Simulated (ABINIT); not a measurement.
**Elastic calculation, with input and output: In (part 3 of 3)**

The same run, continued: In (1 atom in the cell); Kohn-Sham DFT of a periodic cell, LDA, JTH PAW LDA v2.0 sp, no spin polarisation (ABINIT 10.8.3); cutoff 408.17 eV, 18×18×18 k-mesh, fermi-dirac of 0.136 eV. The structure derives from a Materials Project entry.

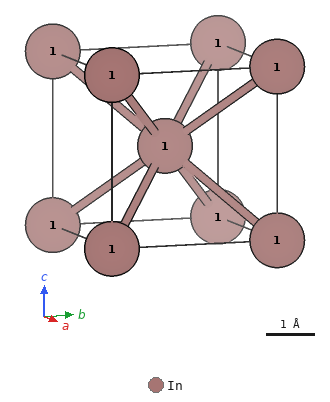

**Figure 1.** The input geometry (ball-and-stick view of the cell 2 times as large as that of the calculation, set on its symmetry axes, seen slightly off an axis; atoms are numbered from 1 in the order of the input). An atom can appear more than once, as a periodic image.

### Input
```
ndtset 2

pp_dirpath "./"
pseudos "In.LDA_PW-JTH_sp.xml"

acell 3.1934218591 3.1934218591 3.1934218591 Angstrom
rprim
    -0.5773502692     0.5773502692     0.5773502692
     0.5773502692    -0.5773502692     0.5773502692
     0.5773502692     0.5773502692    -0.5773502692
ntypat 1
znucl 49
natom 1
typat 1
chkprim 0
chksymtnons 0
tolsym 1.0e-6
xred
            0.0            0.0            0.0

ecut 15.0
pawecutdg 30.0
ecutsm 0.5

ngkpt 18 18 18
nshiftk 1
shiftk 0.0 0.0 0.0

ixc 7

nband 10
occopt 3
tsmear 0.136 eV

nstep 80

prteig 0
prtebands 0
prtwf 0
prtden 0
prtpot 0

kptopt1 1
tolvrs1 1.0e-11
prtwf1 1
tolwfr1 1.0e-14
nbdbuf1 4
nline1 6

rfphon2 1
rfstrs2 3
rfatpol2 1 1
rfdir2 1 1 1
getwfk2 1
kptopt2 2
nqpt2 1
qpt2 0.0 0.0 0.0
tolvrs2 1.0e-9
```

### File mrgddb.in
```
merged_DDB
In
2
runo_DS1_DDB
runo_DS2_DDB
```

### File anaddb.abi
```
ddb_filepath "merged_DDB"
output_file "anaddb.abo"
outdata_prefix "ana"
asr 1
chneut 0
dipdip 0
dieflag 0
enunit 0
elaflag 5
instrflag 1
eivec 1
nph1l 1
qph1l 0.0 0.0 0.0 1.0
```

Launched with:
```bash
mpirun --bind-to none -np 4 abinit run.abi > log 2>&1
mrgddb < mrgddb.in > mrgddb.log 2>&1
anaddb anaddb.abi > anaddb.log 2>&1
```

### Key numbers

- outcome: converged
- space group (tolerance 0.01 Å): Im-3m (229)
- electrons treated: 3
- free energy: −58.1267 eV
- Fermi energy: 0.606 eV
- gap on the k-point mesh: none (metallic)
- pressure: −0.10 GPa
- largest force (length of the vector): under 0.001 eV/Å
- hardware: 4 threads of Intel Xeon (Granite Rapids), 16 GiB of memory available, shared host
- wall time: 81 s (CPU time 5.4 min)
- peak memory: 1.7 GiB

### Remarks

Points of doubt noted for this run: k mesh coarse for metal response.
